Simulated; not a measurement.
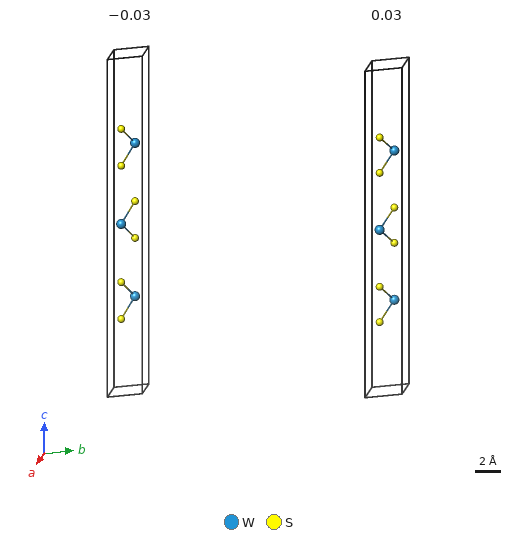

Crystalline WS₂ (set up in P-6m2), under biaxial strain in the a–b plane (c and atoms relaxed), with energies (extrapolated to zero smearing) counted from the relaxed crystal, which is the row at zero. The picture shows the first and the last member. Style: ball-and-stick. Shown: the cell of the calculation, slightly off an axis.

Computed with an electronic-structure code: DFT r2SCAN, scalar-relativistic, plane waves, PAW. (plane-wave cutoff 500 eV; k-point mesh 12 × 12 × 1; occupations gaussian; smearing width 0.02 eV; no spin polarisation; force threshold 0.008 eV/Å)

```csv
strain,energy (meV/atom),a (Å),c (Å),band gap (eV)
−0.03,33.35,3.086,29.179,1.76
−0.015,8.08,3.134,28.929,1.66
0.0,0.00,3.181,28.696,1.48
0.015,?,?,?,?
0.03,29.69,3.277,28.219,0.79
```

Question: Estimate the missing row from the others, and compare with the calculation.

Answer: A parabola through three neighbouring rows (−0.015, 0.0, 0.03) gives, with Lagrange weights, (−0.3333)(8.08) + (1.0000)(0.00) + (0.3333)(29.69) = 7.20 meV/atom. The calculation gives 7.64 meV/atom (a = 3.229 Å, c = 28.463 Å). The estimate is 0.44 meV/atom too low. For the gap a parabola through the rows −0.015, 0.0, 0.03 gives 1.19 eV, and the calculation 1.11 eV (semilocal gaps, lower than measured ones as a rule). From the first member to the last: W–W 3.086 → 3.277 Å, S–W 2.390 → 2.432 Å.

The whole series:

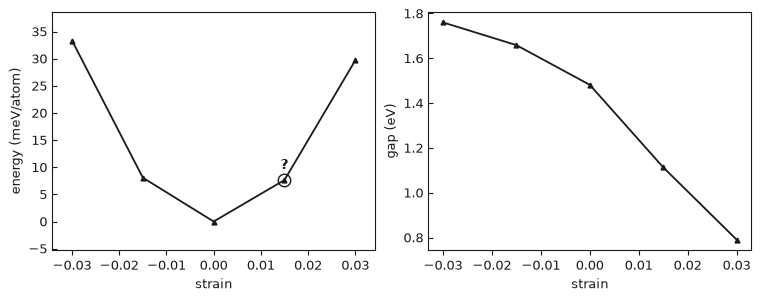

Whether another phase lies lower wasn't checked.

Limits of the set-up: without a dispersion correction the spacing of layers or molecules that only dispersion holds together is unreliable.

Wall times with 9 atoms in the input, where recorded: r2SCAN single point, 17 s on 2 threads of Intel Xeon Platinum 8488C (Sapphire Rapids); r2SCAN cell relaxation (4 runs), 2.2 to 2.9 min each on 2 threads of Intel Xeon at 2.5 GHz (Skylake/Cascade Lake). Launch command: `dft run input.yaml --threads 2 --pin off --max-ram 5120MiB --backend cpu --events-out ev --progress --plain --runs-dir out`. The times give a sense of scale, and aren't a controlled comparison. The hosts were shared with other jobs. The program was a development build.
